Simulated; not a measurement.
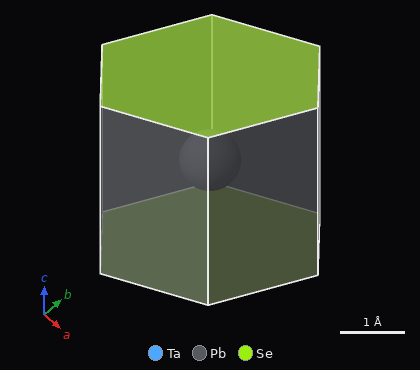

Voronoi cell (the region closer to this atom than to any other), computed from the atomic positions without radii. Central atom: Pb (1e) in TaPbSe2; faces take the colour of the neighbour behind them. Origin: the geometry relaxed at fixed volume with DFT PBE, scalar-relativistic, plane waves, PAW.

TaPbSe2, space group P-6m2 (No. 187), a = 3.446 Å, b = 3.446 Å, c = 9.406 Å, α = 90.00°, β = 90.00°, γ = 120.00°

```tsv
site	Wyckoff	x	y	z
Ta	1b	0.0000	0.0000	0.5000
Pb	1e	0.6667	0.3333	0.0000
Se	2i	0.6667	0.3333	0.3230
```

> Which neighbours share a face with the central atom?

6 Pb (64 % of the solid angle) and 2 Se (36 % of the solid angle).

> Give the Voronoi index ⟨n3,n4,n5,n6,…⟩ (numbers of faces with 3, 4, 5, 6 … edges).

8 faces, index ⟨0,6,0,2⟩: a hexagonal prism.

> What is the volume of this Voronoi cell?

31.2 Å³, against a mean of 24.2 Å³ per atom in this structure.

Cost: the PBE fixed-volume relaxation behind this (4 atoms in its input) needed 3.3 min on one thread of Intel Xeon Platinum 8175M (Skylake/Cascade Lake). The host was shared with other jobs. The program was a development build.
